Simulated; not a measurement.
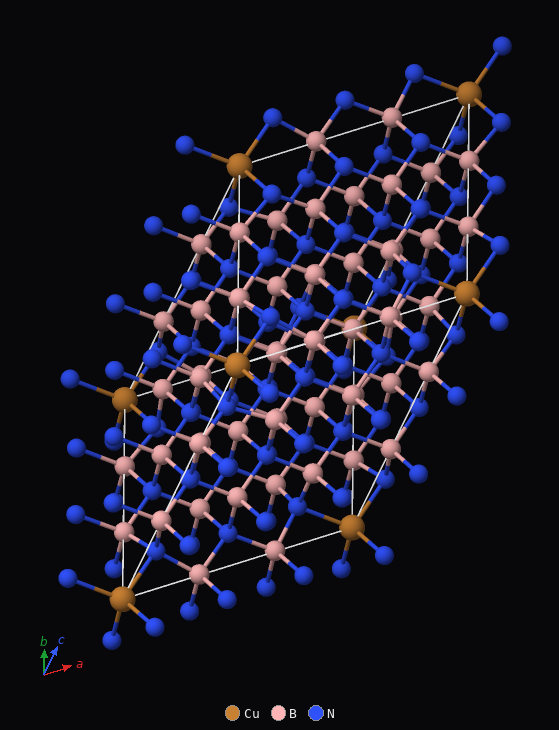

The image is a ball-and-stick drawing of a crystal, viewed from a general direction. The frame is the simulation cell; atoms at its boundary are shown with their periodic copies. A few atoms beyond the faces are included.

The cell is given by a = 7.67 Å, b = 7.67 Å, c = 7.67 Å, α = 60.00°, β = 60.00°, γ = 60.00°.

Contacts drawn as bonds: B–N up to 1.80 Å, Cu–N up to 2.64 Å (cut-off distances).

The composition is CuB$_{26}$N$_{27}$.

What lattice type does the structure have?

Face-centred cubic.

Give the coordination environment of B.

Each B has four N in a tetrahedral arrangement at about 1.5 to 1.6 Å.

In how many dimensions do the bonds extend?

The bonds build a three-dimensional framework.

The structure comes from a structure as deposited in the Crystallography Open Database, repeated into a supercell with a point defect put in. The atoms were relaxed in a fixed cell with the program, DFT, PBE, plane-wave PAW, scalar-relativistic.

At this level of theory the cell isn't at rest (compressed, at 12 GPa), so its distances can differ from those at equilibrium, the more so the softer the solid.

Timing: the run behind this (54 atoms in its input) took 5.5 min (wall time) on one thread of Arm Neoverse V1, with a peak memory of 1.2 GiB. The command was `dft run input.yaml --threads 1 --pin off --max-ram 3072MiB --backend cpu --events-out ev --progress --plain --runs-dir out`. The host was shared, and the program was a development build.
